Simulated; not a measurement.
## Electronic structure of SrBiO3 in real space

Input

```
crystal:
  lattice:
    - [6.0046360636, 0.0, 0.0022401895]
    - [0.0, 6.1893317013, 0.0]
    - [-5.99622747, 0.0, 8.5857276474]
  atoms:
    - { symbol: Sr, position: [0.73628775, 0.4498517087, 0.7509385421] }
    - { symbol: Sr, position: [0.26371225, 0.9498517087, 0.7490614579] }
    - { symbol: Sr, position: [0.26371225, 0.5501482913, 0.2490614579] }
    - { symbol: Sr, position: [0.73628775, 0.0501482913, 0.2509385421] }
    - { symbol: Bi, position: [0.0, 0.0, 0.0] }
    - { symbol: Bi, position: [0.0, 0.5, 0.5] }
    - { symbol: Bi, position: [0.5, 0.0, 0.5] }
    - { symbol: Bi, position: [0.5, 0.5, 0.0] }
    - { symbol: O, position: [0.6284255244, 0.2145530761, 0.9389680249] }
    - { symbol: O, position: [0.3715744756, 0.7145530761, 0.5610319751] }
    - { symbol: O, position: [0.3715744756, 0.7854469239, 0.0610319751] }
    - { symbol: O, position: [0.6284255244, 0.2854469239, 0.4389680249] }
    - { symbol: O, position: [0.7335146257, 0.6941281174, 0.9455316911] }
    - { symbol: O, position: [0.2664853743, 0.1941281174, 0.5544683089] }
    - { symbol: O, position: [0.2664853743, 0.3058718826, 0.0544683089] }
    - { symbol: O, position: [0.7335146257, 0.8058718826, 0.4455316911] }
    - { symbol: O, position: [0.1537883546, 0.5448525396, 0.7617375902] }
    - { symbol: O, position: [0.8462116454, 0.0448525396, 0.7382624098] }
    - { symbol: O, position: [0.8462116454, 0.4551474604, 0.2382624098] }
    - { symbol: O, position: [0.1537883546, 0.9551474604, 0.2617375902] }
kpoints:
  mp_grid: { grid: [6, 4, 4] }
hamiltonian:
  xc: r2scan
scf:
  occupations: { method: fermi_dirac, width: 0.02 }
relax:
  f_tol: 0.005
  cell: {}
output:
  write_density: true
  write_potential: true
  elf: true
  volumetric_format: npy
```

Below, planes, directions and counts refer to the conventional cell (a = 5.95 Å, b = 6.13 Å, c = 10.36 Å, α = 90.00°, β = 124.94°, γ = 90.00°).

The fields are those of the run's last geometry, not of the input's.

Space group P2₁/c; a structure from a database of computed crystals, not necessarily the ambient phase; started from the database structure prototype, which need not be the ambient phase.

Theory: DFT, r2SCAN, plane waves, PAW.

In a PAW calculation such maps are meaningful between the atoms, not at the nuclei.

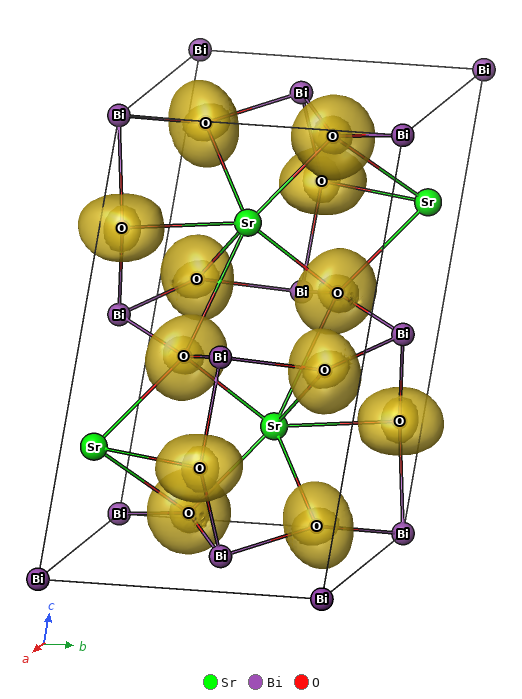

Figure 1. Isosurface of the ELF at 0.75 (yellow), seen slightly off an axis. Core shells and regions of very low density are left out. Sticks mark near contacts.

### What do the ELF domains correspond to?

At this value the surface marks out twelve regions wrapped around O (the valence shell of each), counted in one cell of 20 atoms. Regions shared between cells count once. Profiles from the grid: Bi–O (2.12 Å): the ELF peaks at about 0.75 in the valence shell of O, 0.6 Å from its nucleus, and drops to about 0.25 between the two atoms; no shared electron pair shows on this line. Sr–O (2.50 Å): the ELF peaks at about 0.85 in the valence shell of O, 0.7 Å from its nucleus, and drops to about 0.05 between the two atoms; an ionic contact with no shared pair.

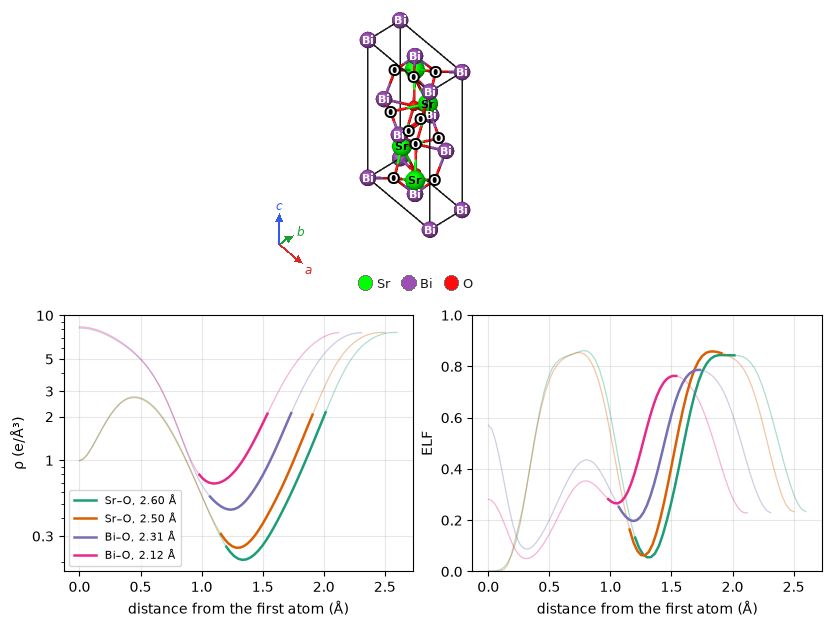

Figure 2. Valence charge density (pseudo) and electron localisation function along straight lines between neighbouring atoms. Thin, pale parts lie inside the atomic spheres. The structure is drawn too.

### What can be read from the curves?

Sr–O (2.60 Å): the density is about 0.21 e/Å³ at the midpoint; the ELF peaks at about 0.85 in the valence shell of O, 0.7 Å from its nucleus, and drops to about 0.05 between the two atoms (an ionic contact with no shared pair).
Sr–O (2.50 Å): the density is about 0.26 e/Å³ at the midpoint; the ELF peaks at about 0.85 in the valence shell of O, 0.7 Å from its nucleus, and drops to about 0.05 between the two atoms (a largely ionic contact).
Bi–O (2.31 Å): ρ is about 0.48 e/Å³ halfway; the ELF is about 0.20 at the midpoint (no localised pair shows between them).
Bi–O (2.12 Å): ρ is about 0.7 e/Å³ halfway; the ELF peaks at about 0.75 in the valence shell of O, 0.6 Å from its nucleus, and drops to about 0.25 between the two atoms: no shared electron pair shows on this line.

### Does the calculation give a band gap?

It is gapped, with a Kohn–Sham gap of 0.73 eV on the k-point mesh, an upper bound to the gap of this method.

The r2SCAN relaxation behind this (20 atoms in its input) took 43 s on one NVIDIA H100 GPU, with 2 threads of AMD EPYC 7R13 (Zen 3). The host was shared, so the time is rough. The program was a development build.
